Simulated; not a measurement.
Single-point calculation of K₂S

System: K₂S (3 atoms in the cell).
Method: DFT, r2SCAN, paw_fr, spin-orbit coupling.

The structure derives from a Materials Project entry.

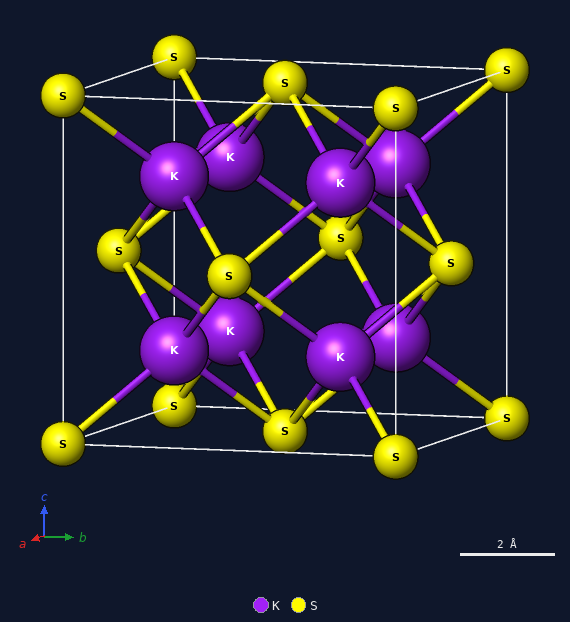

Figure 1. The input geometry (ball-and-stick view of the cell 4 times as large as that of the calculation, set on its symmetry axes, seen slightly off an axis).

## Input file
```yaml
crystal:
  lattice:
    - [0.0, 3.7310389542, 3.7310389542]
    - [3.7310389542, 0.0, 3.7310389542]
    - [3.7310389542, 3.7310389542, 0.0]
  atoms:
    - { symbol: K, position: [0.75, 0.75, 0.75] }
    - { symbol: K, position: [0.25, 0.25, 0.25] }
    - { symbol: S, position: [0.0, 0.0, 0.0] }
basis:
  ecutwfc: 420
kpoints:
  mp_grid: { grid: [6, 6, 6] }
hamiltonian:
  xc: r2scan
  pseudopotentials: { kind: paw_fr }
scf:
  occupations: { method: gaussian, width: 0.02 }
output:
  forces: true
  eigenvalues: true
  stress: true
magnetization:
  noncollinear: true
  spin_orbit: true
```

Launch command:
```bash
dft run input.yaml --threads 1 --pin off --max-ram 2560MiB --backend cpu --events-out ev --progress --plain --runs-dir out
```

## Log
```
Warning: basis.ecutwfc = 420 eV is below the records' recommended 500 eV, and the density's cutoff is lower with it unless basis.ecutrho_ratio is high enough to keep the records' density cutoff: compare with a run at a higher cutoff
Engine: dft, x86_64-unknown-linux-gnu
Pseudopotentials: kind: paw_fr
Pseudopotential: K, paw_fr, valence charge 9, recommended cutoff 500 eV (meta_gga), K.paw#standard-fr
Pseudopotential: S, paw_fr, valence charge 6, recommended cutoff 500 eV (meta_gga), S.paw#standard-fr
Functional definition: r2SCAN
  parameter k0 = 0.174
  parameter k1 = 0.065
  parameter a1 = 4.9479
  exchange = r2scan_x(k0 = k0, k1 = k1, a1 = a1)
  correlation = r2scan_c
non-collinear run that drives no moment, with spin-orbit: no starting moment large enough to seed its density (crystal.atoms[].spin), no starting occupations that ask for one, no magnetisation constraint and no magnetic field, so the semilocal B_xc is pinned to zero
Crystal: 3 atoms, lattice volume = 103.877 Å³
Basis set: ecut = 420 eV, 2085 PW (Γ), exchange–correlation on 144×144×144 points (64 copies of the dense FFT grid, shifted against one another)
Bands: 32, of which v1, the nominal top of the filled ones, is band 24 counted from 1 (23 counted from 0)
Symmetry: 48 space group operations + 48 with time reversal
Magnetic group: BNS 225.117 (UNI 1619), of the structure as read, at distance tolerance 4.7e-5 Å
k-points: 16 of 216
Projection manifold: j_resolved (fully-relativistic pseudo-atomic orbitals)
Non-local potential: K, projectors of the file, l = 0: 3, l = 1: 4, l = 2: 4
Non-local potential: S, projectors of the file, l = 0: 2, l = 1: 4, l = 2: 4
PAW form: soft (Blöchl's): semilocal exchange-correlation on the pseudo side does not see the compensation charge
PAW frozen core: K, regenerated for the run's functional (the file was generated under x = pbe(κ = 0.804, μ = 0.2195149727645171), c = pbe(β = 0.06672455060314922))
PAW frozen core: S, regenerated for the run's functional (the file was generated under x = pbe(κ = 0.804, μ = 0.2195149727645171), c = pbe(β = 0.06672455060314922))
PAW one-centre angular grid: K, 302 points (default); XC on 224 Gauss nodes
PAW one-centre angular grid: S, 302 points (default); XC on 160 Gauss nodes
Initial density: superposition of atomic densities (chi_scale 0.1, normalization cell, long waves kept (reshape's long-wave potential 0.00 eV rms))
Initial wavefunctions: pseudopotential atomic-orbital guess
Functional: x = r2scan, c = r2scan; τ floored in thin density (d = 2e-4 eV/Å³)
iter 1 solved again at ethr=2.70e-3 eV; its pass at ethr=3.10e-3 eV (dr2=6.47e-1 eV) is discarded
SCF iter   1: F=—  HF=-3993.289277 eV  |F-HF|=—  |Δ(HF+E_count)|=         —  Δρ=2.02e-2  dr2=6.42e-1  dr2_τ=4.12e-3  dr2_m=0.00e0 (ungated)  ethr=2.70e-3  |M|=0.00e0 ∫|m|=0.00e0 μB  |m|>n=0.0e0 m-floor=0.0e0 τ_xc=0.0e0  β_m=0.30  ⟨swp⟩=1.0  Hψ=1845  notcnv=0
preconditioner: auto → none  [insulator: Δε(μ)=2.621 eV  Ē_g=15.011 eV  σ=0.020 eV  W_gap=1.00  n_scr=14 (ndim 8)  ℏωp=16.3 eV  f_vac=0.000  D(μ)=0.00/eV (n_scr^D=0)  ε∞_Penn≈2.2]
SCF iter   2: F=—  HF=-3993.228194 eV  |F-HF|=—  |Δ(HF+E_count)|=   6.11e-2  Δρ=1.27e-2  dr2=2.50e-1  dr2_τ=1.47e-3  dr2_m=0.00e0 (ungated)  ethr=2.67e-3  |M|=0.00e0 ∫|m|=0.00e0 μB  |m|>n=0.0e0 m-floor=0.0e0 τ_xc=0.0e0  β_m=0.54  ⟨swp⟩=2.1  Hψ=322  notcnv=0
SCF iter   3: F=—  HF=-3993.260280 eV  |F-HF|=—  |Δ(HF+E_count)|=   3.21e-2  Δρ=1.92e-3  dr2=6.10e-3  dr2_τ=2.41e-4  dr2_m=0.00e0 (ungated)  ethr=1.04e-3  |M|=0.00e0 ∫|m|=0.00e0 μB  |m|>n=0.0e0 m-floor=0.0e0 τ_xc=0.0e0  β_m=0.60  ⟨swp⟩=3.9  Hψ=540  notcnv=0  defer=2
SCF iter   4: F=—  HF=-3993.262611 eV  |F-HF|=—  |Δ(HF+E_count)|=   2.33e-3  Δρ=6.04e-4  dr2=6.40e-4  dr2_τ=1.65e-5  dr2_m=0.00e0 (ungated)  ethr=2.54e-5  |M|=0.00e0 ∫|m|=0.00e0 μB  |m|>n=0.0e0 m-floor=0.0e0 τ_xc=0.0e0  β_m=0.52  ⟨swp⟩=2.6  Hψ=380  notcnv=0  defer=2
SCF iter   5: F=—  HF=-3993.262497 eV  |F-HF|=—  |Δ(HF+E_count)|=   1.14e-4  Δρ=1.88e-4  dr2=1.63e-5  dr2_τ=7.03e-7  dr2_m=0.00e0 (ungated)  ethr=2.67e-6  |M|=0.00e0 ∫|m|=0.00e0 μB  |m|>n=0.0e0 m-floor=0.0e0 τ_xc=0.0e0  β_m=0.69  ⟨swp⟩=2.0  Hψ=319  notcnv=0  defer=2
SCF iter   6: F=—  HF=-3993.262472 eV  |F-HF|=—  |Δ(HF+E_count)|=   2.47e-5  Δρ=2.91e-5  dr2=4.33e-7  dr2_τ=2.48e-8  dr2_m=0.00e0 (ungated)  ethr=6.78e-8  |M|=0.00e0 ∫|m|=0.00e0 μB  |m|>n=0.0e0 m-floor=0.0e0 τ_xc=0.0e0  β_m=0.85  ⟨swp⟩=2.2  Hψ=415  notcnv=0  defer=2
SCF iter   7: F=-3993.262473 eV  HF=-3993.262473 eV  |F-HF|=5.83e-9  |Δ(HF+E_count)|=   6.24e-7  Δρ=2.88e-6  dr2=7.62e-9  dr2_τ=2.34e-10  dr2_m=0.00e0 (ungated)  ethr=4.17e-10  |M|=0.00e0 ∫|m|=0.00e0 μB  |m|>n=0.0e0 m-floor=0.0e0 τ_xc=0.0e0  ⟨swp⟩=7.6  Hψ=1142  notcnv=0
SCF 1 converged in 7 iterations: F = -3993.262473 eV  dr2 = 7.62e-9
  greatest PAW one-centre occupation: 0.989 electrons in one spin orbital (limit 2), on the K atom at site 1 (counted from 0), in its partial waves of l = 0
```

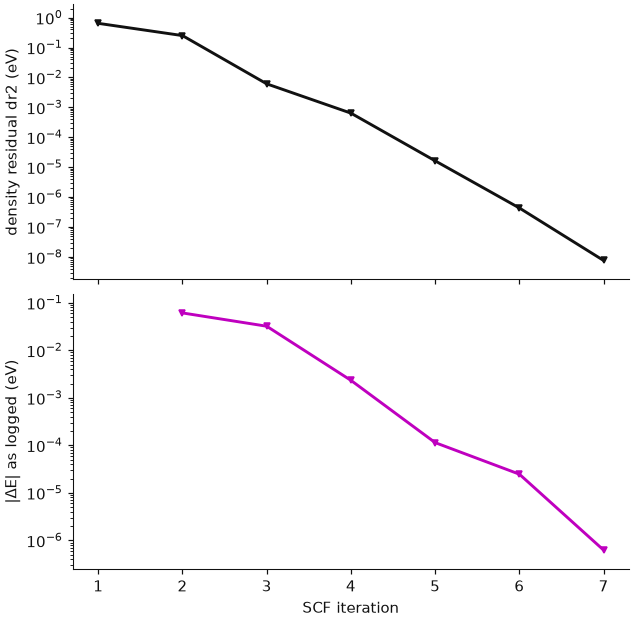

Figure 2. Convergence of the self-consistent field: density residual dr2 and size of the energy change against the SCF iteration. The residual falls at every step.

```
SCF converged after 7 iterations
Magnetization: |M| = 0.0000 μB,  M = (+0.0000, +0.0000, +0.0000) μB
Absolute magnetization: 0.0000 μB (∫|m|)
  site 0: m = (+0.0000, +0.0000, +0.0000) μB, |m| = 0.0000 μB  (R = 1.33 Å)
  site 1: m = (+0.0000, +0.0000, +0.0000) μB, |m| = 0.0000 μB  (R = 1.33 Å)
  site 2: m = (+0.0000, +0.0000, +0.0000) μB, |m| = 0.0000 μB  (R = 1.33 Å)
Free energy (F): -3993.262473 eV
Harris-Foulkes:  -3993.262473 eV  (|F-HF|=5.83e-9)
Internal energy: -3993.262473 eV  (E = F + TS)
E sigma→0 (E₀):  -3993.262473 eV
Fermi energy:    3.571377 eV
--- Per-component energies (eV) ---
  E_band       = -247.477097
  E_kinetic    = 615.020407
  E_local      = -1387.666446  (includes V_loc(G=0)·N_el)
  E_nonlocal   = 53.266589
  E_hartree    = 484.349419
  E_xc         = -360.399718
  E_vxc        = -468.324615  (∫ρ·V_xc dr)
  E_paw        = -2183.970783  (= ΣΔE_a)
  E_vpaw       = -55.399283  (= ΣTr[D̂ρ^β])
  E_aug_tail   = -0.000005  (compensation charges beyond the density's cutoff)
  E_vtau       = 26.929916  (kinetic-family band-sum trace: ∫τ·v_τ [+ j·A + Jᵃ·Aᵃ] dr)
  E_ewald      = -1213.360652
  E_core_change = -0.501286  (= ΣΔE_core)
  E_smearing   = -0.000000  (= −TS)
  E_closure    = 0.000000  (closes the sum)
  Σ components = -3993.262473   (vs F -3993.262473, Δ=0.00e0)
--- Forces (eV/Å), atoms counted from 1 ---
  atom   1  K      0.00000000     0.00000000     0.00000000
  atom   2  K      0.00000000     0.00000000     0.00000000
  atom   3  S     -0.00000000     0.00000000    -0.00000000
  max |Σ_I F_I| component: 1.85e-17 eV/Å
--- Stress (GPa, compression-positive) ---
       -0.430649       0.000000       0.000000
        0.000000      -0.430649       0.000000
        0.000000      -0.000000      -0.430649
  P = ⅓ Tr σ = -0.4306 GPa (-4.306 kbar)
--- Band table (eV; the first three rows and the last of 16) ---
  k-point 0: bands = ["-28.2175", "-28.2175", "-28.1440", "-28.1440", "-11.2036", "-11.2036", "-10.9893", "-10.9893", "-10.9466", "-10.9466", "-10.9466", "-10.9466", "-10.7242", "-10.7242", "-10.7242", "-10.7242", "-7.8105", "-7.8105", "1.9939", "1.9939", "2.0582", "2.0582", "2.0582", "2.0582", "4.9112", "4.9112", "8.1601", "8.1601", "8.1601", "8.1601", "10.1122", "10.1122"]
  k-point 1: bands = ["-28.2123", "-28.2123", "-28.1487", "-28.1487", "-11.1933", "-11.1933", "-11.0136", "-11.0136", "-10.9382", "-10.9382", "-10.9336", "-10.9336", "-10.7571", "-10.7571", "-10.7410", "-10.7410", "-7.7602", "-7.7602", "1.8709", "1.8709", "2.0491", "2.0491", "2.0886", "2.0886", "5.4357", "5.4357", "8.1819", "8.1819", "8.1840", "8.1840", "9.5437", "9.5437"]
  k-point 2: bands = ["-28.1985", "-28.1985", "-28.1617", "-28.1617", "-11.1670", "-11.1670", "-11.0701", "-11.0701", "-10.9177", "-10.9177", "-10.8968", "-10.8968", "-10.8200", "-10.8200", "-10.7853", "-10.7853", "-7.6653", "-7.6653", "1.6805", "1.6805", "2.1050", "2.1050", "2.1497", "2.1497", "6.4304", "6.4304", "8.3089", "8.3089", "8.3152", "8.3152", "8.5348", "8.5348"]
  k-point 15: bands = ["-28.1856", "-28.1856", "-28.1734", "-28.1734", "-11.2544", "-11.2544", "-11.1857", "-11.1857", "-10.9719", "-10.9719", "-10.8711", "-10.8711", "-10.7210", "-10.7210", "-10.7145", "-10.7145", "-7.5742", "-7.5742", "1.6897", "1.6897", "2.0353", "2.0353", "2.2037", "2.2037", "6.0740", "6.0740", "8.2567", "8.2567", "8.8103", "8.8103", "9.5176", "9.5176"]
```

## Summary

- outcome: converged
- space group (tolerance 0.01 Å): Fm-3m (225)
- electrons treated: 24
- free energy: −3993.2625 eV
- Fermi energy: 3.571 eV
- gap on the k-point mesh: 2.68 eV
- net moment of the cell: 0.00 μB
- integrated absolute moment: 0.00 μB
- pressure: −0.43 GPa
- largest force (length of the vector): under 0.001 eV/Å
- hardware: 1 thread of Intel Xeon @ 2.90GHz (Ice Lake), 192 GiB of memory available, shared host
- wall time: 13 s
- peak memory: 0.69 GiB

## Remarks

Settings chosen away from the usual ones: hamiltonian.pseudopotentials set to {"kind": "paw_fr"}; magnetization set to {"noncollinear": true, "spin_orbit": true}; hamiltonian.xc set to r2scan (from pbe). These settings are looser than, or depart from, a standard set-up, so the numbers are not reference values for this system. The program warns: the cutoff is below the recommended one.
